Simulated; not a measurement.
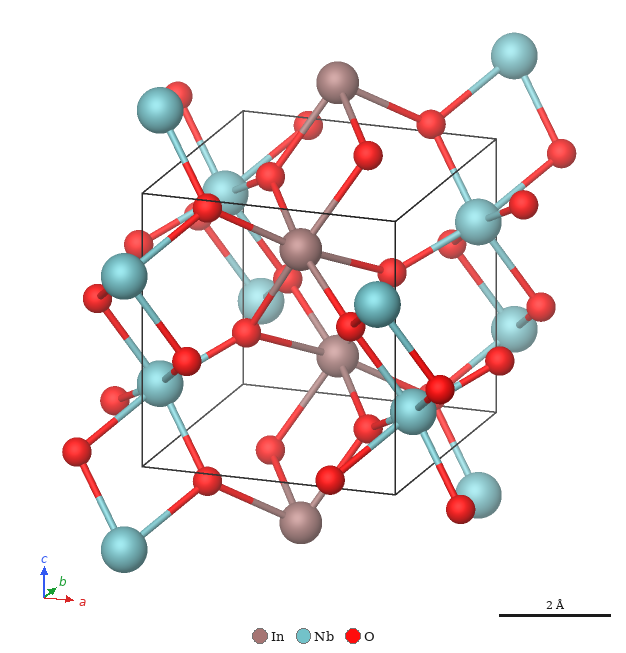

The image is a ball-and-stick drawing of a crystal, viewed slightly off an axis. The lines enclose the conventional unit cell; boundary atoms appear with their images. Bonded atoms from the next cells complete the picture. Cell: a = 4.84 Å, b = 5.77 Å, c = 5.14 Å, α = 90.00°, β = 91.13°, γ = 90.00°.

The picture shows a structure as deposited in the Crystallography Open Database; the geometry isn't optimised. It was run through an electronic-structure code as a DFT input.

Notes on the structure:

The formula is NbInO4. Space group P2/c (No. 13), lattice primitive monoclinic. With Z = 2, the cell contains 2 Nb, 2 In, 8 O. Each In atom has six O in a distorted octahedral arrangement at about 2.1 to 2.2 Å around it. The coordination shell of Nb holds six O at about 1.9 to 2.1 Å. O takes two kinds of site: 4g with two In and one Nb (about 2.2 Å to In, 1.9 Å to Nb); 4g with two Nb and one In (about 2.0 to 2.1 Å to Nb, 2.1 Å to In). Not all metal-metal contacts are counted. The bonds build a three-dimensional framework.

The calculation: DFT, PAW plane waves, PBE, with a kinetic-energy cutoff of 420 eV, k-points about 0.26 Å⁻¹ apart, Gaussian smearing of 0.019 eV, no spin polarisation.

Is the electronic structure metallic or gapped?

An insulator at this level, with a gap of 3.39 eV on the k-mesh.

What charge does Bader's analysis assign to each element?

Nb +2.77 e; In +1.96 e; O -1.20 to -1.16 e.

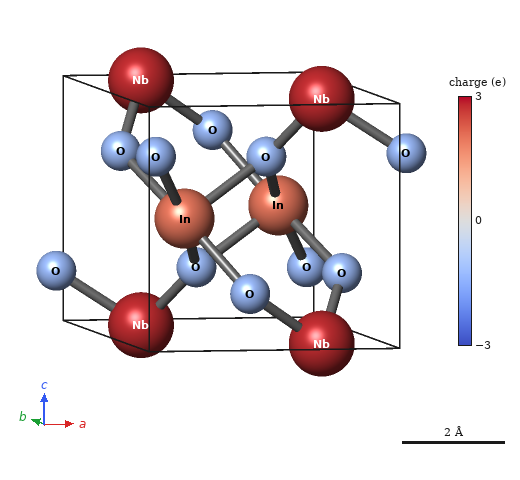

The atoms coloured by those charges. The run's cell of 12 atoms is drawn, so axes and origin can differ from the first picture.

Is this an equilibrium geometry for the method given?

No. The largest force is 0.22 eV/Å, on O. The pressure is 7.4 GPa, so the cell would expand.

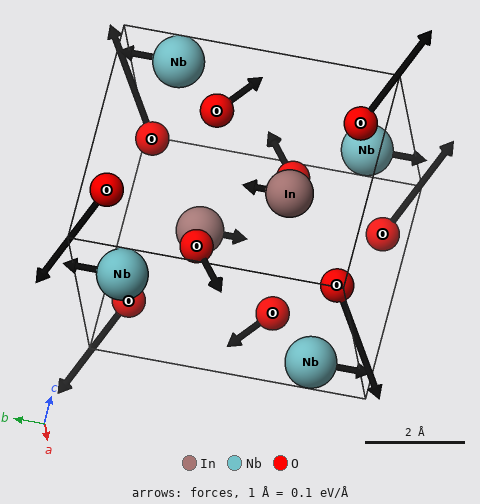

The forces as arrows. The run's cell of 12 atoms is drawn, so axes and origin can differ from the first picture.

Run time: the run behind this (12 atoms in its input) took 2.4 min of wall time on one thread (processor not recorded). The program was a development build.
